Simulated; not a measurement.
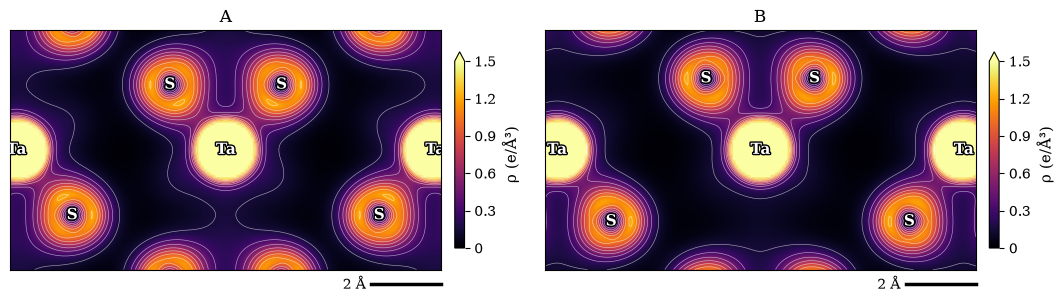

TaS2. The valence electron density of two cells that differ in size and shape, on the (110) plane of each (indices in the axes of the calculation cell), at one length scale and on one colour scale; one has 17.7 and the other 20.7 Å³ an atom.

Level of theory: DFT PBE+D3(BJ), scalar-relativistic, plane waves, PAW.

The density is the valence pseudo-density of a PAW calculation; it isn't the true density close to the nuclei.

The larger cell:

```
CELL_PARAMETERS angstrom
3.52050 0.00000 0.00000
-1.76025 3.04884 0.00000
0.00000 0.00000 11.55568
ATOMIC_POSITIONS crystal
Ta 0.00000 0.00000 0.25000
Ta 0.00000 0.00000 0.75000
S 0.33333 0.66667 0.11659
S 0.66667 0.33333 0.61659
S 0.33333 0.66667 0.38341
S 0.66667 0.33333 0.88341
```

The smaller cell: a = 3.212 Å, b = 3.212 Å, c = 11.896 Å, α = 90.00°, β = 90.00°, γ = 120.00°.

Which is the denser cell? Describe the effect of the change.

Answer. Panel A is the smaller cell, by 14 % in volume. From the larger cell to the smaller, Ta–S goes from 2.55 to 2.44 Å, and the density at its midpoint from 0.48 to 0.57 e/Å³; the pressure goes from −12 to 6 GPa.

Of two timed runs behind this (PBE+D3(BJ) single point; inputs of 6 atoms), the shorter took 16 s of wall time and the longer 17 s, on 4 threads of Intel Xeon at 2.5 GHz (Skylake/Cascade Lake). The hosts were shared with other jobs. The program was a development build.
